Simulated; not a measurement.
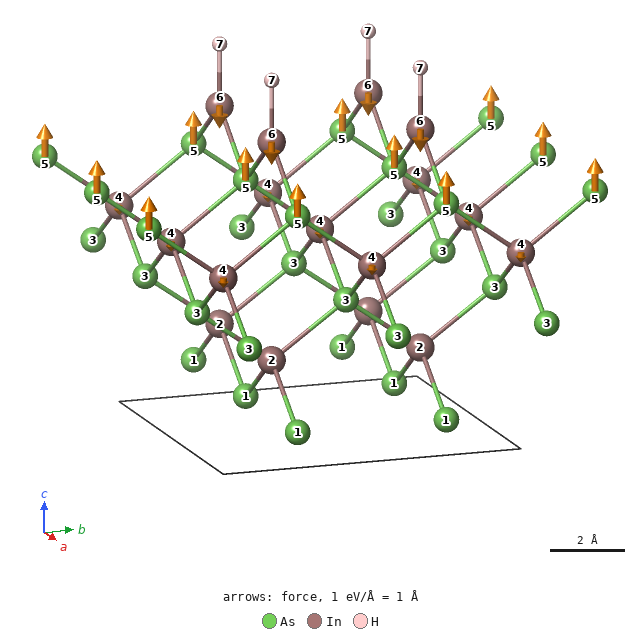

Starting geometry of a slab of composition In$_{3}$As$_{3}$H (cut from the F-43m phase) with the computed forces as orange arrows. The picture is a ball-and-stick view of the 2 × 2 repeat of the cell, outlined in the plane, without the vacuum, seen slightly off an axis.

Case: H put at a top In site. The slab is the (1 0 0) face of InAs with H on it. 3 atoms are held fixed.

Computed with DFT PBEsol, scalar-relativistic, plane waves, PAW.

The input:
```yaml
crystal:
  lattice:
    - [4.3044884334, 0.0, 0.0]
    - [0.0, 4.3044884334, 0.0]
    - [0.0, 0.0, 26.609332402]
  atoms:
    - { symbol: As, position: [0.0, 0.5, 0.3194368003] }
    - { symbol: In, position: [0.5, 0.5, 0.3766297602] }
    - { symbol: As, position: [0.5, 0.0, 0.4338227201] }
    - { symbol: In, position: [0.0, 0.0, 0.4894380325] }
    - { symbol: As, position: [0.0, 0.5, 0.5482065611] }
    - { symbol: In, position: [0.5, 0.5, 0.6074784776] }
    - { symbol: H, position: [0.5, 0.5, 0.6728690696] }
basis:
  ecutwfc: 420
kpoints:
  mp_grid: { grid: [7, 7, 1] }
hamiltonian:
  xc: pbesol
scf:
  occupations: { method: gaussian, width: 0.1 }
output:
  forces: true
  eigenvalues: true
  write_density: true
  write_potential: true
  elf: true
  volumetric_format: npy
relax:
  adjacent_minimum: "off"
  f_tol: 0.03
  max_steps: 70
  constraints: [{ sites: [0, 1, 2] }]
efield:
  axis: 3
  dipole_correction: true
  ramp_width: 0.04
```

Launched with:
```bash
dft run input.yaml --threads 2 --pin off --max-ram 5120MiB --backend cpu --events-out ev --progress --plain --runs-dir out
```

**What follows when this structure is relaxed?**

It isn't relaxed: the largest force vector, on As5, is 0.93 eV/Å. The final displacements follow the starting forces only in part (cosine between the two patterns 0.66). H7 moves most: 0.11 Å along the normal (−c). Largest moves by element: H 0.11 Å, In 0.10 Å, As 0.04 Å. The cell stays as it was. Some distances before and after: As5–In6 2.668 → 2.586 Å, In4–As5 2.660 → 2.700 Å, As3–In4 2.612 → 2.598 Å, In6–H7 1.740 → 1.730 Å. Bond angles that change, for instance: As5–In6–As5 107.5° → 112.7°, In6–As5–In6 107.5° → 112.7°, As5–In6–H7 126.2° → 123.7°. Over 2 accepted moves (4 points after the start) the energy falls by 62.2 meV per cell of the calculation. The largest force component left free by the constraints goes from 0.93 to 0.019 eV/Å. The line search rejected the trial step at point 1 of the run, counted from 0. 1 step only repeated the SCF at the same geometry.

Limits of the set-up: the periodic images lie only 4.3 Å apart, so the values are limited by the cell's size.

Cost: the PBEsol relaxation behind this (7 atoms in its input) needed 2 min on 2 threads of AMD EPYC 7R43 (Zen 3), with a peak memory of 0.87 GiB. The host was shared with other jobs. The program was a development build.
